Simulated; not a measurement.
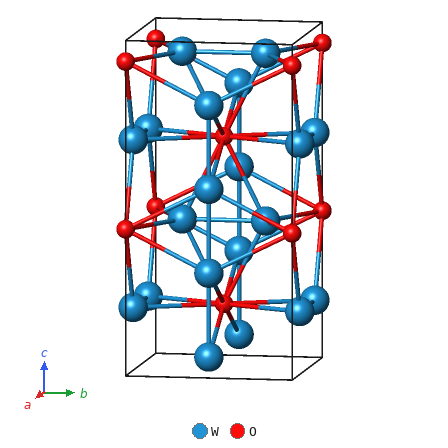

System: W₃O, space group Pm-3n (No. 223). The picture shows the cell.

Structure:
```xyz
16
Lattice="0.0000 -4.8313 0.0000 0.0000 0.0000 -4.8313 9.6627 0.0000 0.0000" Properties=species:S:1:pos:R:3 pbc="T T T"
W     1.8118   -1.2078    0.0000
W     6.6431   -1.2078    0.0000
W     4.2274   -2.4157   -1.2078
W     9.0588   -2.4157   -1.2078
W     0.6039   -4.8313   -2.4157
W     5.4353   -4.8313   -2.4157
W     1.8118   -3.6235   -4.8313
W     6.6431   -3.6235   -4.8313
W     4.2274   -2.4157   -3.6235
W     9.0588   -2.4157   -3.6235
W     3.0196    0.0000   -2.4157
W     7.8509    0.0000   -2.4157
O     1.8118   -2.4157   -2.4157
O     6.6431   -2.4157   -2.4157
O     4.2274    0.0000   -4.8313
O     9.0588    0.0000   -4.8313
```

How it was computed, with an electronic-structure code: rigid slide of a crystal across a plane by tilting cell vector c, one fault a cell, unrelaxed, by plane-wave density functional theory with PAW datasets, free energies less that of the undisturbed cell; scalar-relativistic. Level: PBEsol, no spin polarisation.

wave cutoff 420 eV; k mesh 8×8×4; occupations Gaussian; smearing width 0.15 eV; k shift (0, 0, 0) (mesh steps); start relaxed; height of the cut 0 (fraction of cell vector c); slip vector (1, 0) (multiples of cell vectors a and b).

The points at slip 0.6 and 0.8 follow from computed ones by symmetry.

Predict the fault energy and shear traction against slip. The slip takes the values 0.0, 0.1, 0.2, 0.3, 0.4, 0.6, 0.8.

The highest fault energy among the points, a lower bound to the barrier to rigid slip along this vector, is 12700 mJ/m² at slip 0.4; no local minimum, hence no metastable fault, shows among the points. The shear traction goes from 0 GPa at slip 0.0 to −54 GPa at 0.8, not monotonically, with a high of 142 GPa at 0.4 and a low of −142 GPa at 0.6.

```
slip (fraction of the slip vector)  fault energy (mJ/m²)  shear traction (GPa)
                               0.0                   0.0                     0
                               0.1                 338.2                    15
                               0.2                1888.5                    54
                               0.3                5997.7                   118
                               0.4               12725.7                   142
                               0.6               12725.7                  -142
                               0.8                1888.5                   -54
```

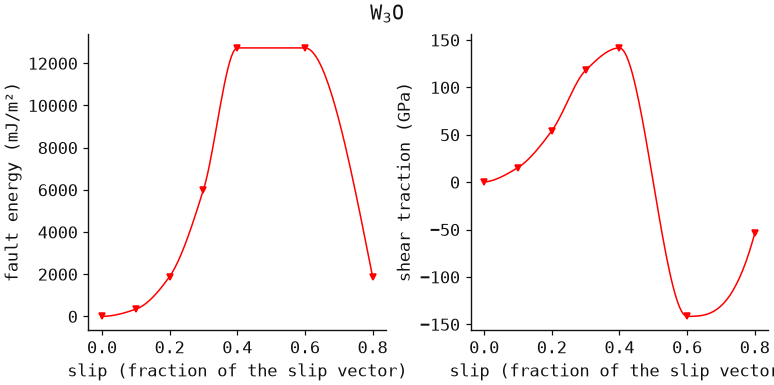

Note: atoms far too close at some points of the scan; no spin polarisation, a magnetic state may lie lower.

Timing: 5 of the runs behind this (PBEsol single point; inputs of 16 atoms) took 31 to 82 s of wall time each (median 76 s), on 2 threads of AMD EPYC 7R43 (Zen 3). Launch command: `dft run input.yaml --threads 2 --pin off --max-ram 5120MiB --backend cpu --events-out ev --progress --plain --runs-dir out`. The hosts were shared with other jobs. The program was a development build.
